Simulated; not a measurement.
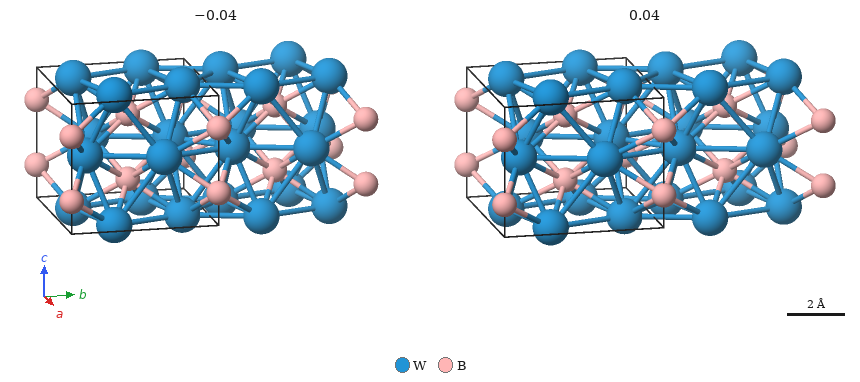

A crystal of BW₂ (set up in I4/mcm), held at several strains, with the atoms relaxed (per unit of the tabulated number the cell is strained by 1.0 along b, 1.0 along a). The picture shows the first and the last member. The picture is a ball-and-stick view of the conventional cell (2 times the calculation's cell), repeated 1 × 2 × 1 with one cell outlined, seen slightly off an axis. Lengths and directions refer to the drawn axes.

Computed with an electronic-structure code: PBEsol, built-in PAW. Settings: plane-wave cutoff 420 eV; k-point mesh 6 × 6 × 6; occupations fermi-dirac; smearing width 0.05 eV; no spin polarisation; atoms relaxed in a fixed cell; force threshold 0.01 eV/Å.

```
strain  energy (meV/atom)
 −0.04              77.47
 −0.02              11.30
 −0.01              −0.62
     0               0.00
  0.01              12.23
  0.02                  ?
  0.04             110.64
```

### Estimate the missing row from the others, and compare with the calculation.

A parabola through three neighbouring rows (0, 0.01, 0.04) gives, with Lagrange weights, (−0.5000)(0.00) + (1.3333)(12.23) + (0.1667)(110.64) = 34.75 meV/atom. The calculation gives 35.28 meV/atom. The estimate is 0.53 meV/atom too low. The lowest tabulated energy lies at −0.01, so the unstrained cell isn't a minimum along this strain at this level. From the first member to the last: W–W 2.806 → 3.041 Å, W–W 2.569 → 2.781 Å, B–W 2.312 → 2.456 Å.

The whole series:

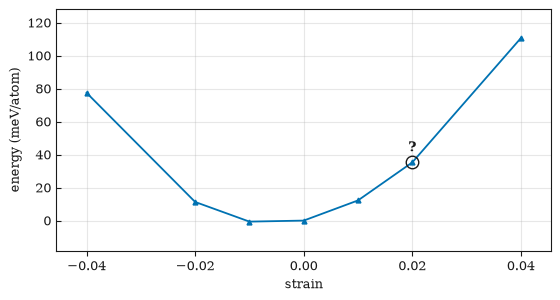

Run times: 7 timed runs behind this (PBEsol relaxation; inputs of 6 atoms) needed 5.4 to 7.3 s of wall time each (median 6.6 s), on 2 threads of AMD EPYC 7R43 (Zen 3). Launch command: `dft run input.yaml --threads 2 --pin off --max-ram 5632MiB --backend cpu --events-out ev --progress --plain --runs-dir out`. The hosts were shared, and the program was a development build.
